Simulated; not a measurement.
```cif
data_structure
_symmetry_space_group_name_H-M 'P 1'
_symmetry_Int_Tables_number 1
_cell_length_a 5.9846
_cell_length_b 5.9846
_cell_length_c 5.9846
_cell_angle_alpha 90.000
_cell_angle_beta 90.000
_cell_angle_gamma 90.000
_cell_volume 214.34
loop_
_atom_site_label
_atom_site_type_symbol
_atom_site_fract_x
_atom_site_fract_y
_atom_site_fract_z
_atom_site_occupancy
La1 La 0.00000 0.00000 0.00000 1
La2 La 0.50000 0.50000 0.00000 1
La3 La 0.50000 0.00000 0.50000 1
La4 La 0.00000 0.50000 0.50000 1
P1 P 0.50000 0.00000 0.00000 1
P2 P 0.00000 0.50000 0.00000 1
P3 P 0.00000 0.00000 0.50000 1
P4 P 0.50000 0.50000 0.50000 1
```

Space group Fm-3m; computed pressure about 3 GPa in this cell.

Level of theory: Kohn-Sham DFT of a periodic cell, PBE, built-in PAW.

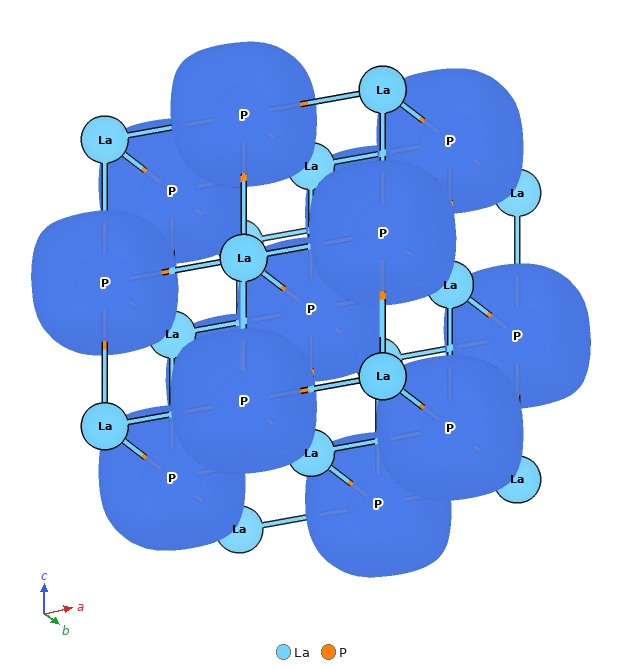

LaP. Isosurface of the electron localisation function at 0.6 (blue), seen at an oblique angle. Core shells and regions of very low density are left out. Sticks mark near contacts.

Core electrons are frozen (PAW), and the valence fields are smoothed inside the atomic spheres.

**Describe the localisation domains.**

The ELF exceeds this value in four regions wrapped around P (the valence shell of each), counted in one cell of 8 atoms. Regions shared between cells count once.

Values along some short contacts:
La–P (2.99 Å): the ELF peaks at about 0.85 in the valence shell of P, 0.9 Å from its nucleus, and drops to about 0.20 between the two atoms.

**Does the calculation give a band gap?**

It is metallic or semimetallic at this level of theory: no gap opens.

A run of the PBE single point behind this (2 atoms in its input) took 3.3 s of wall time on one thread of Intel Xeon at 2.3 GHz, with a peak memory of 0.35 GiB. Command: `dft run input.yaml --threads 1 --pin off --max-ram 3584MiB --backend cpu --events-out ev --progress --plain --runs-dir out`. The host was shared with other jobs. The program was a development build.
